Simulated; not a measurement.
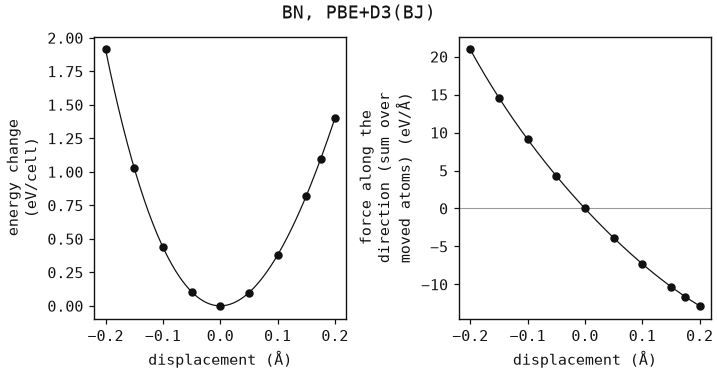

The figure shows the energy change and force along the direction (sum over moved atoms) against displacement for BN, space group P-6m2 (No. 187).

Starting cell:
```
CELL_PARAMETERS angstrom
2.51000 0.00000 0.00000
-1.25500 2.17372 0.00000
0.00000 0.00000 6.69000
ATOMIC_POSITIONS crystal
B 0.00000 0.00000 0.50000
B 0.33333 0.66667 0.00000
N 0.00000 0.00000 0.00000
N 0.66667 0.33333 0.50000
```

Method: all atoms of one element of a crystal moved along a line, all else fixed, by plane-wave density functional theory with PAW datasets, free energies less that of the undisturbed cell; scalar-relativistic. Level: PBE with D3(BJ), no spin polarisation.

- wave cutoff: 420 eV
- k mesh: 12×12×4
- occupations: Gaussian
- smearing width: 0.05 eV
- k shift: (0, 0, 0) (mesh steps)
- start: as given
- moved element: N
- direction: (0.7071, 0.7071, 0) (Cartesian unit vector)

> Does the undistorted structure sit at the bottom of the curve?

Yes: the energy rises on both sides of the starting structure, which is therefore a minimum along this path.

> How does the force along the direction (sum over moved atoms) vary with displacement?

It falls from 20.9 eV/Å at displacement −0.200 Å to −12.8 eV/Å at 0.200 Å, and changes sign near 0.000 Å.

> What does the calculation give for the harmonic force constant k (E = k x²/2 near the start)?

81.4 eV/Å².

Keep in mind: reference crystal is not relaxed.

Cost: 10 of the runs behind this (PBE+D3(BJ) single point; inputs of 4 atoms) needed 1.2 to 4.6 s of wall time each (median 3.9 s), on one thread (processor not recorded). The program was a development build.
